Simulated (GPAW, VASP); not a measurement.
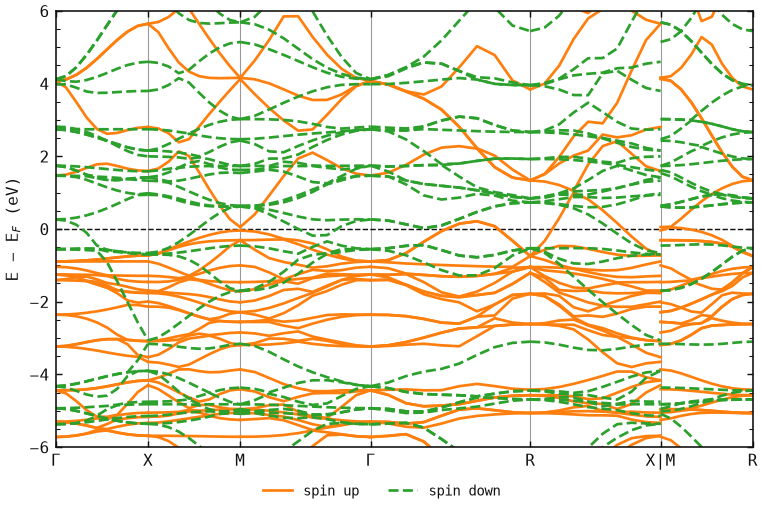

Band structure. Energies are counted from the Fermi level.

**Which of these calculations gave it?**
A. GeSe, space group Pnma (No. 62), 8 atoms in the cell (a = 10.79 Å, b = 3.82 Å, c = 4.38 Å, α = 90.00°, β = 90.00°, γ = 90.00°); RPBE+SOC
B. CdI2-type HfS₂, space group P-3m1, 3 atoms in the cell (a = 3.640 Å, c = 6.056 Å (hexagonal axes)); HSEsol
C. cubic antiperovskite-type Mn₃AgN, space group Pm-3m (No. 221), 5 atoms in the cell (cubic a = 4.020 Å); RPBE

C. A metal: bands cross the Fermi level along this path. At Γ the nearest levels lie 0.56 eV below and 0.26 eV above the Fermi level. A simple cubic lattice: the path Γ–X–M–Γ–R–X|M–R runs through the special points of its Brillouin zone.

VASP 6.6.1; RPBE, VASP PAW PBE potentials, release 64 (Ag, Mn_pv, N), collinear spin, ferromagnetic start, no spin-orbit coupling, 5×5×5 k mesh, 520 eV cutoff, Fermi-Dirac smearing of 0.05 eV.

The run ends ferromagnetic, with 10.06 μB a cell. The PAW data sets were made with another functional. The magnetic state is the one that this start led to; another may lie lower. The k mesh is thin for a metal, so its Fermi level is uncertain by some hundredths of an eV. Bands are joined in order of energy, so crossings between the computed points show as kinks or gaps.

Wall times: RPBE band structure in GPAW (8 atoms), 5.5 min on one thread of Arm Neoverse V1. The hosts were shared with other jobs, which can slow a run.
